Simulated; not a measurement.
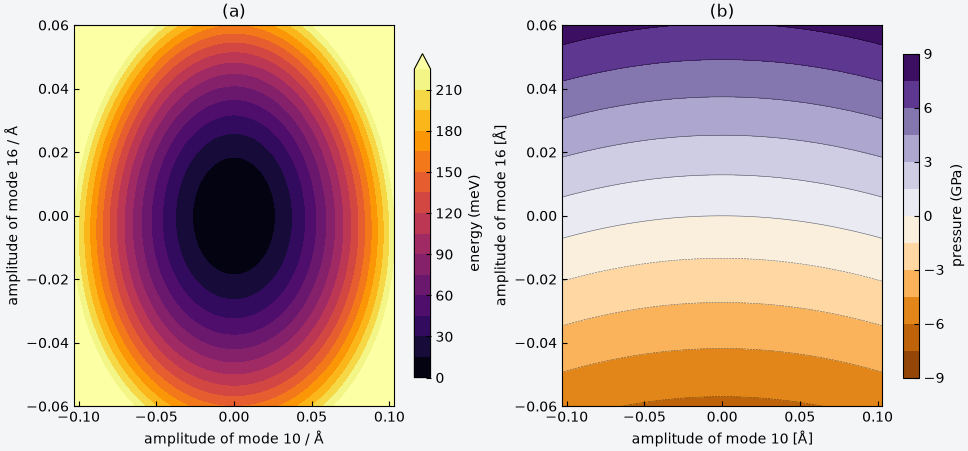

MoS₂ (P6_3/mmc, No. 194; 6 atoms in the cell). The energy is mapped over two normal modes frozen in (zone-centre modes of the 6-atom cell of this scan). The first coordinate is: amplitude of mode 10 (299 cm⁻¹), largest displacement; the second: amplitude of mode 16 (430 cm⁻¹), largest displacement. Nothing is relaxed (the cell and all other modes fixed). The grid has 7 × 7 points; 28 points were computed and 21 follow by symmetry. Points are written as (first, second). Energies are in meV per cell, from the lowest grid point. Method: DFT LDA+D3(BJ), scalar-relativistic, plane waves, PAW. Settings: cutoff 420 eV, k-mesh 12×12×4 in the order of the run's cell vectors, gaussian smearing 0.05 eV, no spin polarisation.

Panel (a) is the energy and panel (b) the computed pressure on the same grid.

In the figure: filled contours, one colour for all values above the top of the scale. Between grid points the surface is interpolated.

How does the pressure vary over the map, and what is it at the lowest grid point?

It runs from −6.3 GPa at (0.000 Å, −0.06 Å) to 8.3 GPa at (−0.103 Å, 0.06 Å). At the lowest grid point, (0.000 Å, 0.00 Å), it is 0.0 GPa.

| second ↓, first → | −0.103 | −0.069 | −0.034 | 0.000 | 0.034 | 0.069 | 0.103 |
| --- | --- | --- | --- | --- | --- | --- | --- |
| 0.06 | 8.3 | 7.8 | 7.5 | 7.4 | 7.5 | 7.8 | 8.3 |
| 0.04 | 5.7 | 5.2 | 4.9 | 4.8 | 4.9 | 5.2 | 5.7 |
| 0.02 | 3.2 | 2.7 | 2.4 | 2.4 | 2.4 | 2.7 | 3.2 |
| 0.00 | 0.8 | 0.4 | 0.1 | 0.0 | 0.1 | 0.4 | 0.8 |
| −0.02 | −1.4 | −1.9 | −2.1 | −2.2 | −2.1 | −1.9 | −1.4 |
| −0.04 | −3.6 | −4.0 | −4.2 | −4.3 | −4.2 | −4.0 | −3.6 |
| −0.06 | −5.6 | −6.0 | −6.2 | −6.3 | −6.2 | −6.0 | −5.6 |

PAW datasets: the set soft_1.

Timing: the run behind this (6 atoms in its input) took 12 min of wall time on 2 threads of Arm Neoverse N1. Launch command: `dft run input.yaml --threads 2 --pin off --max-ram 4096MiB --backend cpu --events-out ev --progress --plain --runs-dir out`. The host was shared, so the time is rough. The program was a development build.
